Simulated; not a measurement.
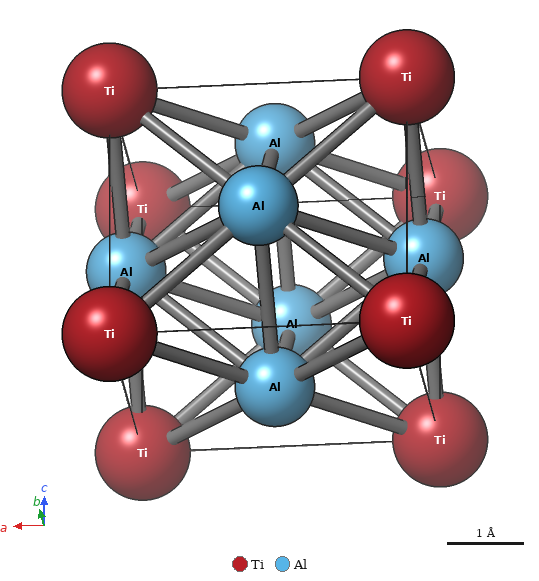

View from a general direction, drawn as a ball-and-stick model. The outline marks the conventional unit cell. Cell: a = 3.948 Å, b = 3.948 Å, c = 3.504 Å, α = 90.00°, β = 90.00°, γ = 90.00°.

Describe this structure.

- The structure is one of TiAl₃.
- Symmetry: P4/mmm (No. 123), primitive tetragonal lattice.
- In the cell are 1 Ti, 3 Al, which makes 1 formula unit.
- The neighbours of Ti are twelve Al in a cuboctahedral arrangement at about 2.6 to 2.8 Å. About every Al there are eight Al and four Ti in a cuboctahedral arrangement (about 2.6 to 2.8 Å to Al, 2.6 to 2.8 Å to Ti). Some metal-metal contacts may not be counted.
- The bonds build a three-dimensional framework.

The starting point was a structure listed in the Materials Project. The cell was then strained or its atoms displaced on purpose. The program was used for an electronic-structure calculation on it.

At this level of theory the run's own cell isn't at rest (compressed, at 18 GPa), so its distances can differ from those at equilibrium, the more so the softer the solid.

Timing: the PBEsol single point behind this (4 atoms in its input) took 4.1 s (wall time) on one thread of Intel Xeon 6975P-C (Granite Rapids), with a peak memory of 0.45 GiB. The host was shared, so the time is rough. The program was a development build.
